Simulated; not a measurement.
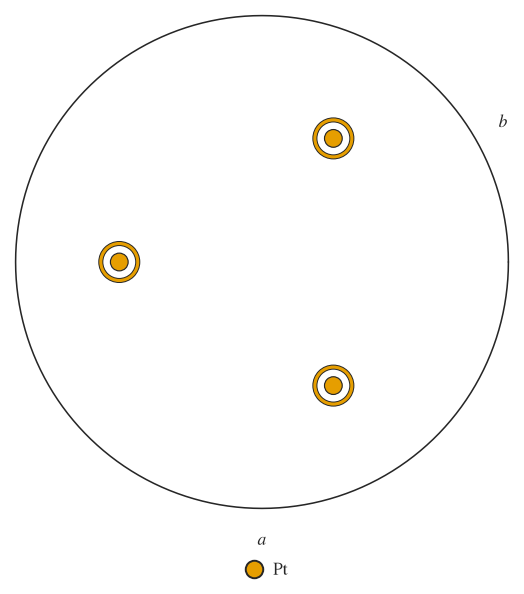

Directions from one tellurium atom at (1/3, 2/3, 1/4) to its bonded neighbours, in stereographic projection down c (filled: above the plane of the page or in it, open: below). Crystal: TePt, a calculation's input that goes back to an entry of the Crystallography Open Database (an earlier step may have relaxed or displaced it). Geometry calculated from the standardised cell; symmetry tolerance 0.002 Å.

Neighbours are counted up to 3.34 Å for Pt.

```cif
data_structure
_symmetry_space_group_name_H-M 'P 1'
_symmetry_Int_Tables_number 1
_cell_length_a 4.1110
_cell_length_b 4.1110
_cell_length_c 5.4460
_cell_angle_alpha 90.000
_cell_angle_beta 90.000
_cell_angle_gamma 120.000
_cell_volume 79.71
loop_
_atom_site_label
_atom_site_type_symbol
_atom_site_fract_x
_atom_site_fract_y
_atom_site_fract_z
_atom_site_occupancy
Te1 Te 0.33333 0.66667 0.25000 1
Te2 Te 0.66667 0.33333 0.75000 1
Pt1 Pt 0.00000 0.00000 0.00000 1
Pt2 Pt 0.00000 0.00000 0.50000 1
```

Question: How many neighbours are there, and at what angles?

Answer: 6: 6 Pt at 2.74 Å. Angles between bonds: 60° (3×), 97° (6×), 129° (6×).

Question: What is the site's symmetry in the crystal?

Answer: Point group -6m2 (D3h), order 12: one −6 axis, three twofold axes, four mirror planes. In P6₃/mmc, No. 194 this is Wyckoff position 2c.

Timing: a run of the PBEsol single point behind this (4 atoms in its input) took 40 s of wall time on one thread of Arm Neoverse N1, with a peak memory of 0.51 GiB. The command was `dft run input.yaml --threads 1 --pin off --max-ram 2560MiB --backend cpu --events-out ev --progress --plain --runs-dir out`. The host was shared with other jobs. The program was a development build.
